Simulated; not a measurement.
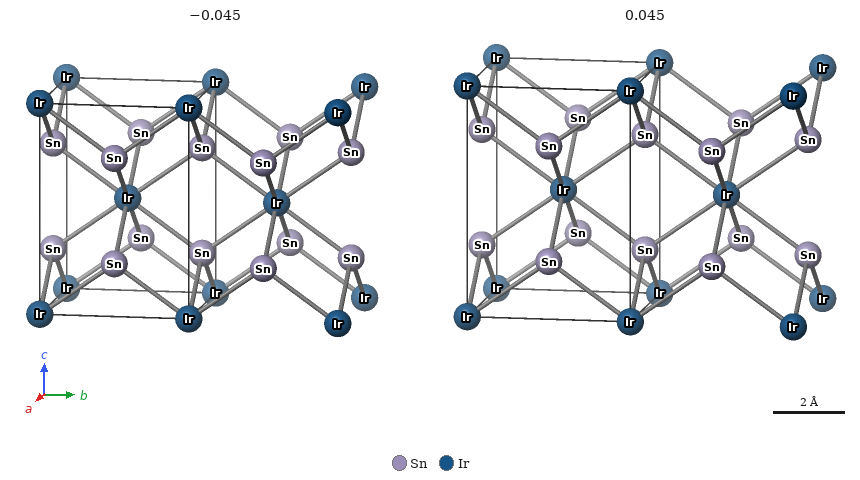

A crystal of Sn$_{2}$Ir (set up in Fm-3m), under equal strain along all axes (cell held, atoms fixed by symmetry), with energies (extrapolated to zero smearing) counted from the relaxed crystal, which is the row at zero; the cubic crystal is set up in a tetragonal cell with a = a(cubic)/√2 and c = a(cubic). The picture shows the first and the last member. The picture is a ball-and-stick view of the cell of the calculation, repeated 1 × 2 × 1 with one cell outlined, seen slightly off an axis.

Computed with an electronic-structure code: DFT PBEsol, scalar-relativistic, plane waves, PAW. Set-up: plane-wave cutoff 420 eV; k-point mesh 8 × 8 × 6; occupations gaussian; smearing width 0.1 eV; no spin polarisation.

```
strain  energy (meV/atom)  a (Å)  c (Å)
−0.045             185.94  4.286  6.062
 −0.03              76.70  4.354  6.157
−0.015                  ?      ?      ?
   0.0               0.00  4.488  6.347
 0.015              16.33  4.556  6.443
  0.03              60.44  4.623  6.538
 0.045             127.74  4.690  6.633
```

> One row is withheld. What does the calculation give there?

A parabola through three neighbouring rows (−0.045, −0.03, 0.0) gives, with Lagrange weights, (−0.3333)(185.94) + (1.0000)(76.70) + (0.3333)(0.00) = 14.73 meV/atom. The calculation gives 17.23 meV/atom (a = 4.421 Å, c = 6.252 Å). The estimate is 2.50 meV/atom too low. From the first member to the last: Ir–Sn 2.625 → 2.872 Å.

The whole series:

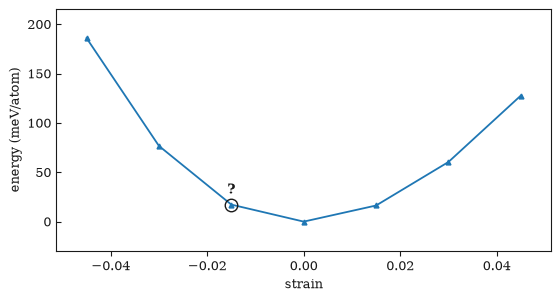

Time and hardware: 7 of the runs behind this (PBEsol single point; inputs of 6 atoms) took 38 to 65 s of wall time each (median 43 s), on one thread of Arm Neoverse N1. Launch command: `dft run input.yaml --threads 1 --pin off --max-ram 1331MiB --backend cpu --events-out ev --progress --plain --runs-dir out`. The hosts were shared, and the program was a development build.
